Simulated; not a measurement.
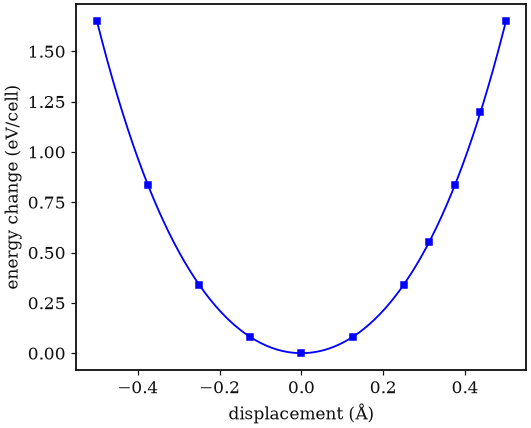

The figure shows the energy change against displacement for Si₂Mo, space group I4/mmm (No. 139).

Structure:
```xyz
3
Lattice="-1.5950 1.5950 3.9107 1.5950 -1.5950 3.9107 1.5950 1.5950 -3.9107" Properties=species:S:1:pos:R:3 pbc="T T T"
Si    0.0000    0.0000    2.6206
Si    0.0000    0.0000    5.2008
Mo    0.0000    0.0000    0.0000
```

Computed with an electronic-structure code: all atoms of one element of a crystal moved along a line, all else fixed, by plane-wave density functional theory with PAW datasets, free energies less that of the undisturbed cell, pressure positive in compression; scalar-relativistic. Level: PBEsol, no spin polarisation.

wave cutoff 420 eV; k mesh 20×20×20; occupations Gaussian; smearing width 0.15 eV; k shift (0, 0, 0) (mesh steps); start relaxed; moved element Si; direction (0.7071, −0.7071, 0) (Cartesian unit vector).

The points at displacement −0.375, −0.125, 0.25 and 0.5 follow from computed ones by symmetry.

From this curve and the settings, what does the calculation give for the force along the direction (sum over moved atoms) and pressure at the same points?

The force along the direction (sum over moved atoms) falls from 8.1 eV/Å at displacement −0.5000 Å to −8.1 eV/Å at 0.5000 Å, and changes sign near 0.00 Å. The pressure goes from 19.3 GPa at displacement −0.5000 Å to 19.3 GPa at 0.5000 Å, not monotonically, with a low of 0.0 GPa at 0.0000 Å.

```json
{"displacement (Å)": "-0.5000", "force along the direction (sum over moved atoms) (eV/Å)": "8.1", "pressure (GPa)": "19.3"}
{"displacement (Å)": "-0.3750", "force along the direction (sum over moved atoms) (eV/Å)": "5.1", "pressure (GPa)": "10.6"}
{"displacement (Å)": "-0.2500", "force along the direction (sum over moved atoms) (eV/Å)": "2.9", "pressure (GPa)": "4.6"}
{"displacement (Å)": "-0.1250", "force along the direction (sum over moved atoms) (eV/Å)": "1.3", "pressure (GPa)": "1.1"}
{"displacement (Å)": "0.0000", "force along the direction (sum over moved atoms) (eV/Å)": "0.0", "pressure (GPa)": "0.0"}
{"displacement (Å)": "0.1250", "force along the direction (sum over moved atoms) (eV/Å)": "-1.3", "pressure (GPa)": "1.1"}
{"displacement (Å)": "0.2500", "force along the direction (sum over moved atoms) (eV/Å)": "-2.9", "pressure (GPa)": "4.6"}
{"displacement (Å)": "0.3125", "force along the direction (sum over moved atoms) (eV/Å)": "-3.9", "pressure (GPa)": "7.3"}
{"displacement (Å)": "0.3750", "force along the direction (sum over moved atoms) (eV/Å)": "-5.1", "pressure (GPa)": "10.6"}
{"displacement (Å)": "0.4375", "force along the direction (sum over moved atoms) (eV/Å)": "-6.5", "pressure (GPa)": "14.6"}
{"displacement (Å)": "0.5000", "force along the direction (sum over moved atoms) (eV/Å)": "-8.1", "pressure (GPa)": "19.3"}
```

Cost: 7 of the runs behind this (PBEsol single point; inputs of 3 atoms) took 22 to 67 s of wall time each (median 42 s), on one thread of Intel Xeon Platinum 8488C (Sapphire Rapids). Launch command: `dft run input.yaml --threads 1 --pin off --max-ram 2560MiB --backend cpu --events-out ev --progress --plain --runs-dir out`. The hosts were shared, and the program was a development build.
